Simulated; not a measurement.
Here is a crystal structure:

```xyz
4
Lattice="2.9465 0.0000 0.0000 0.0000 4.1669 0.0000 0.0000 0.0000 2.9465" Properties=species:S:1:pos:R:3 pbc="T T T"
Co    1.4732    2.0835    0.7828
Co    0.0000    0.0000    2.1636
O     1.4732    0.0000    0.9366
O     0.0000    2.0835    2.0098
```

Question: Give a crystallographic description of this input.

Answer: Chemical formula CoO. It is primitive orthorhombic, space group Pmmn (No. 59). There are 4 atoms in the cell: 2 Co, 2 O. The Co atoms are each bonded to six O in a distorted octahedral arrangement at 1.92 to 2.26 Å. O bonds to six Co in a distorted octahedral arrangement at 1.92 to 2.26 Å. The bonds build a three-dimensional framework.

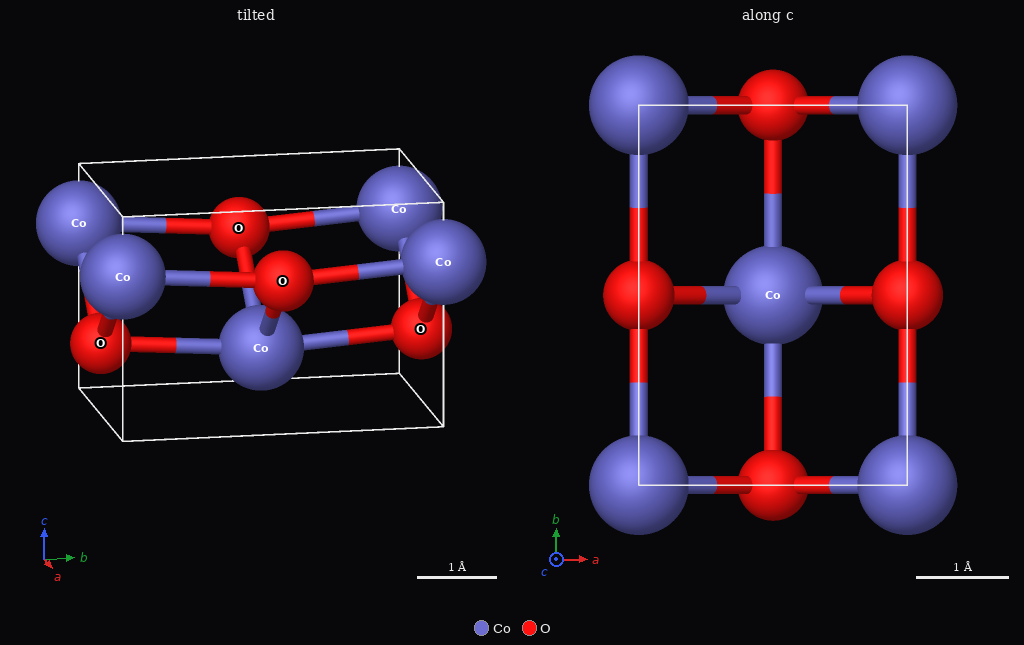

The image is a ball-and-stick drawing of a crystal, viewed slightly off an axis and along the c axis. The edges of the conventional unit cell are marked. Colours: cobalt blue, oxygen red.

Origin of the cell: a structure as deposited in the Crystallography Open Database. The cell was then strained or its atoms displaced on purpose. It was the input of a calculation with the program.

At this level of theory the run's own cell isn't at rest (compressed, at 6 GPa and force components up to 1.2 eV/Å), so its distances can differ from those at equilibrium, the more so the softer the solid.

Cost: the PBEsol single point behind this (4 atoms in its input) took 99 s of wall time on 2 threads of virtual AMD Turin (Zen 5), with a peak memory of 1.7 GiB. Launch command: `dft run input.yaml --threads 2 --pin off --max-ram 5120MiB --backend cpu --events-out ev --progress --plain --runs-dir out`. The host was shared with other jobs. The program was a development build.
